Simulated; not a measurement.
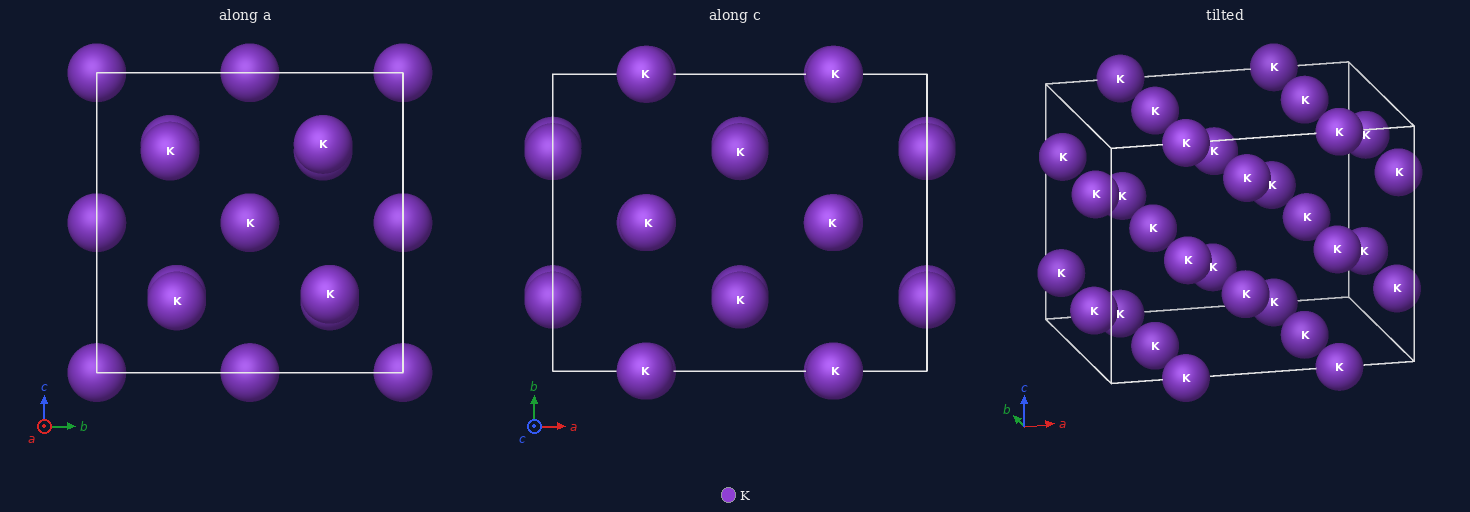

An orthographic spheres-only view of the structure, along the a axis, along the c axis and slightly off an axis. The parallelepiped is the conventional unit cell.

Size of the cell: a = 12.57 Å, b = 9.97 Å, c = 9.77 Å, α = 90.00°, β = 90.00°, γ = 90.00°.

> How many atoms does the cell contain?

16 (potassium), counting shared atoms by their share.

> What lattice type does the structure have?

Base-centred orthorhombic.

> Give the space group.

Cmce (No. 64), with K on 8d and K on 8f.

The structure comes from a structure listed in the Materials Project. Earlier steps of the study may have refined or changed the cell and positions. It was run through an electronic-structure code as a DFT input.

Timing: the r2SCAN single point behind this (8 atoms in its input) took 7.3 s of wall time on 4 threads (processor not recorded). The program was a development build.
